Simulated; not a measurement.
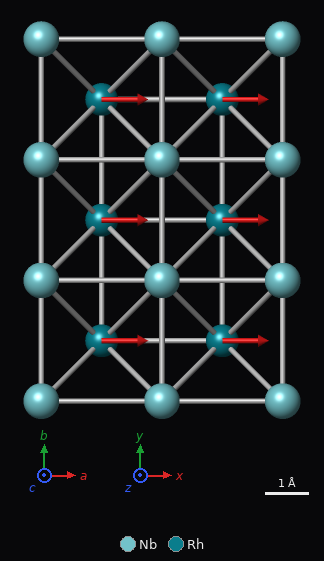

Energy scan for crystalline NbRh (P4/mmm), in which the whole Rh sublattice is shifted rigidly, along Cartesian [1 0 0], all else fixed. The picture shows the reference cell. The red arrows give the direction of positive displacement. A ball-and-stick model of the cell of the calculation, repeated 2 × 3 × 2 with one cell outlined, seen along the c axis.

Method: DFT PBEsol, scalar-relativistic, plane waves, PAW. Settings: plane-wave cutoff 420 eV; k-point mesh 16 × 16 × 12; occupations gaussian; smearing width 0.15 eV; no spin polarisation. Energies (free energies at the smearing named) are counted from the cell as listed in its source, which wasn't relaxed.

Input file:
```yaml
crystal:
  lattice:
    - [2.842, 0.0, 0.0]
    - [0.0, 2.842, 0.0]
    - [0.0, 0.0, 3.809]
  atoms:
    - { symbol: Nb, position: [0.0, 0.0, 0.0] }
    - { symbol: Rh, position: [0.5, 0.5, 0.5] }
basis:
  ecutwfc: 420
kpoints:
  mp_grid: { grid: [16, 16, 12] }
hamiltonian:
  xc: pbesol
scf:
  occupations: { method: gaussian, width: 0.15 }
output:
  forces: true
  stress: true
  eigenvalues: true
  write_density: true
  write_potential: true
  elf: true
  volumetric_format: npy
```

Command:
```bash
dft run input.yaml --threads 1 --pin off --max-ram 2560MiB --backend cpu --events-out ev --progress --plain --runs-dir out
```

> What energies does the calculation give (the displacement: −0.1000, −0.0750, −0.0500, −0.0250, 0.0000, 0.0125, 0.0250, 0.0375, 0.0500, 0.0625, 0.0750, 0.0875, 0.1000 Å)?

| displacement (Å) | ΔE (meV/cell) |
| --- | --- |
| −0.1000 | 21.5 |
| −0.0750 | 12.1 |
| −0.0500 | 5.4 |
| −0.0250 | 1.3 |
| 0.0000 | 0.0 |
| 0.0125 | 0.3 |
| 0.0250 | 1.3 |
| 0.0375 | 3.0 |
| 0.0500 | 5.4 |
| 0.0625 | 8.4 |
| 0.0750 | 12.1 |
| 0.0875 | 16.4 |
| 0.1000 | 21.5 |

Points that are alike by symmetry were computed once.

The lowest computed point lies at the displacement 0.00 Å (0.0 meV/cell). The end points stand at 21.5 meV/cell (−0.10 Å) and 21.5 meV/cell (0.10 Å). A fit over the points gives a curvature at zero of about 4.3 eV/Å² per cell. The well is symmetric. At the highest point the shortest interatomic distance is 2.72 Å, against 2.77 Å in the reference. The distortion takes the space group from P4/mmm to Pmm2.

Timing: 9 of the runs behind this (PBEsol single point; inputs of 2 atoms) took 7.9 to 26 s of wall time each (median 19 s), on one thread of Arm Neoverse V2 or Intel Xeon Platinum 8488C (Sapphire Rapids). The hosts were shared, and the program was a development build.
